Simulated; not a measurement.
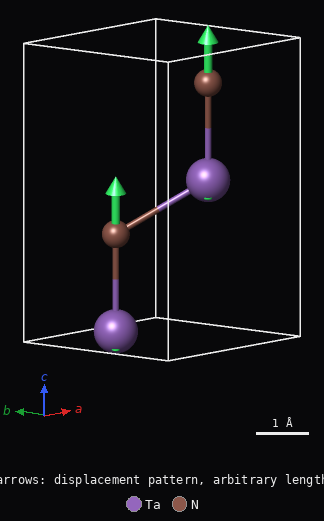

One vibrational mode of crystalline TaN at the zone centre. Displacements are drawn as green arrows; their common scale and sign are arbitrary. The picture is a ball-and-stick view of the cell of the calculation, seen from a free direction.

Computed with an electronic-structure code, DFT PBEsol, scalar-relativistic, plane waves, PAW. Settings: plane-wave cutoff 420 eV; k-point mesh 18 × 18 × 8; occupations fermi dirac; smearing width 0.15 eV; no spin polarisation.

The frequencies depend somewhat on the k-mesh and the smearing.

**Give the symmetry, activity and frequency of this mode.**

This is the A₁ mode at 19.8 THz, the highest optical level, infrared- and Raman-active by symmetry. The N sublattice moves against the Ta sublattice, along c; it stretches short N–Ta bonds (1.97 Å); the kinetic energy is shared as N 93 %, Ta 7 %. In this calculation the crystal has no gap, so free carriers would screen its infrared response.

The PBEsol phonon run behind this needed 4.6 min on one thread of AMD EPYC 9R45 (Zen 5), with a peak memory of 2.2 GiB. The command was `dft run input.yaml --threads 1 --pin off --max-ram 3072MiB --backend cpu --events-out ev --progress --plain --runs-dir out`. The host was shared, and the program was a development build.
